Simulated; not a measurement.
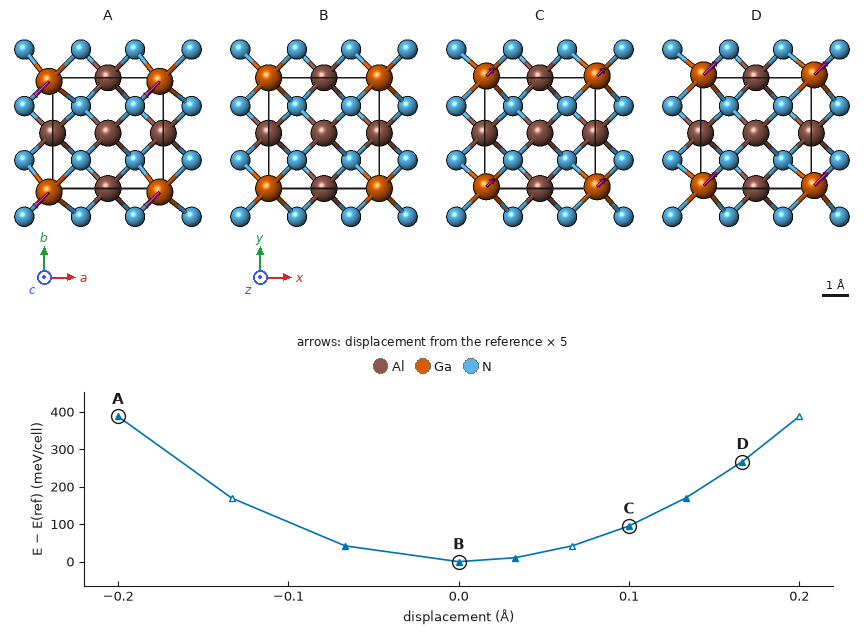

A scan of a crystal of Al3GaN4 (P-43m): the Ga atom (one in each cell of 8 atoms) is moved along Cartesian [1 1 0], all else fixed. The lettered frames are marked on the plot. Hollow markers are points alike by symmetry, not computed again. A ball-and-stick model of the cell of the calculation, seen along the c axis. Purple arrows: displacements from the reference.

The calculation used DFT r2SCAN, scalar-relativistic, plane waves, PAW. Set-up: plane-wave cutoff 500 eV; k-point mesh 6 × 6 × 6; occupations gaussian; smearing width 0.05 eV; no spin polarisation. Energies (free energies at the smearing named) are counted from the relaxed crystal.

Question: Describe the profile.

Answer: The lowest computed point lies at the displacement 0.00 Å (0 meV/cell). At the ends of the scan the energy is 388 meV/cell (−0.20 Å) and 388 meV/cell (0.20 Å). A fit over the points gives a curvature at zero of about 19 eV/Å². The well is symmetric. At the highest point the shortest interatomic distance is 1.79 Å, against 1.89 Å in the reference. The distortion takes the space group from P-43m to Cm.

Cost: 7 of the runs behind this (r2SCAN single point; inputs of 8 atoms) took 11 to 27 s of wall time each (median 21 s), on 2 threads of Intel Xeon Platinum 8259CL (Skylake/Cascade Lake). Launch command: `dft run input.yaml --threads 2 --pin off --max-ram 5120MiB --backend cpu --events-out ev --progress --plain --runs-dir out`. The hosts were shared, and the program was a development build.
